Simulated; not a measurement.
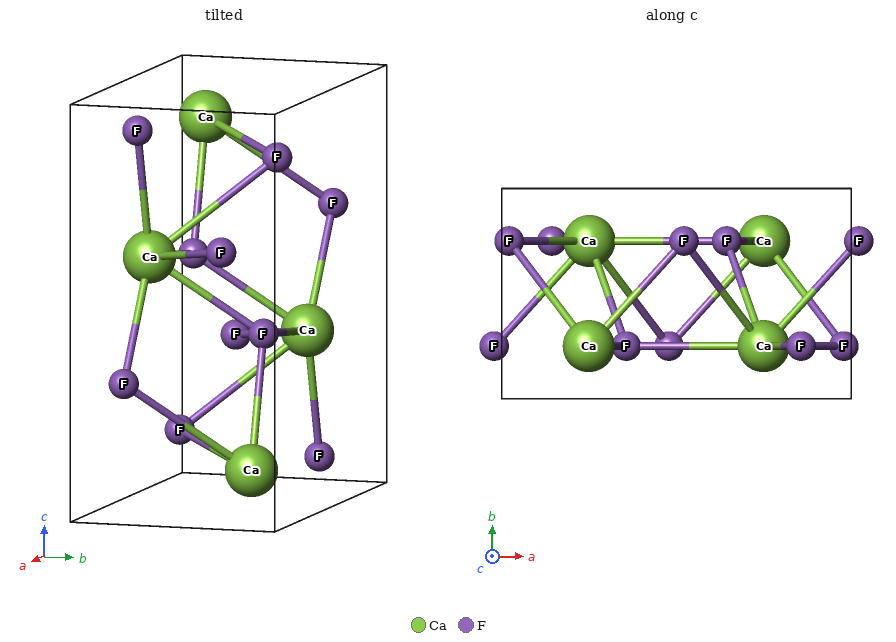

The image is a ball-and-stick drawing of a crystal, viewed slightly off an axis and along the c axis. The lines enclose the conventional unit cell; boundary atoms appear with their images.

- The formula is CaF2.
- Space group: Pnma (No. 62). Lattice: primitive orthorhombic.
- With Z = 4, the cell contains 4 Ca, 8 F.
- The coordination shell of Ca holds nine F. F takes two kinds of site: 4c with five Ca; 4c with four Ca in a distorted tetrahedral arrangement.
- The bonds build a three-dimensional framework.

Origin of the cell: a structure listed in the Materials Project. Earlier steps of the study may have refined or changed the cell and positions. It was run through an electronic-structure code as a DFT input.

The r2SCAN single point behind this (12 atoms in its input) took 44 s (wall time) on one thread of Arm Neoverse V2, with a peak memory of 0.77 GiB. The host was shared with other jobs. The program was a development build.
